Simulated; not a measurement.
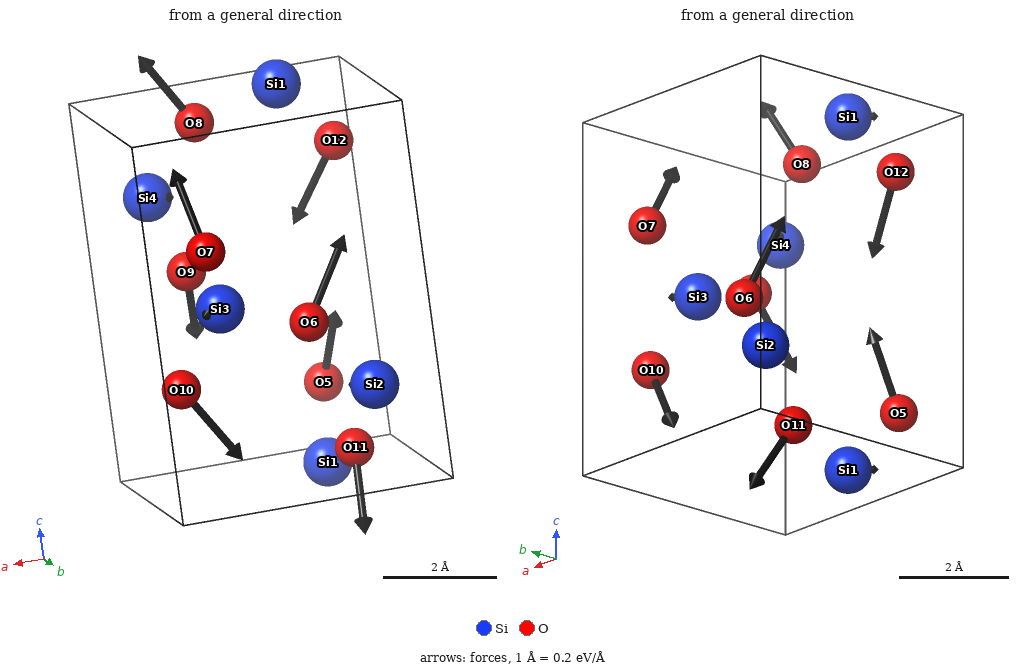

The figure gives a spheres-only picture of the atoms, viewed from two general directions. Thin lines show the simulation cell, with boundary atoms drawn in all their periodic places. The arrows are the computed forces on the atoms.

System: SiO2. Theory: DFT, PBE, plane waves, PAW. Numerical settings: 420 eV cutoff, 6×6×4 k-mesh, Fermi-Dirac smearing of 0.02 eV, no spin polarisation.

Are the forces small enough to call this converged?

Answer. No. The atoms still feel forces of up to about 0.27 eV/Å, far above a usual threshold of 0.01 to 0.03 eV/Å.

The cell started as a measured structure from the Crystallography Open Database. Earlier steps of the study may have refined or changed the cell and positions. It went into a calculation with the program.

The PBE band structure behind this (12 atoms in its input) took 17 s of wall time on 4 threads of Arm Neoverse V1, with a peak memory of 0.63 GiB. The host was shared, so the time is rough. The program was a development build.
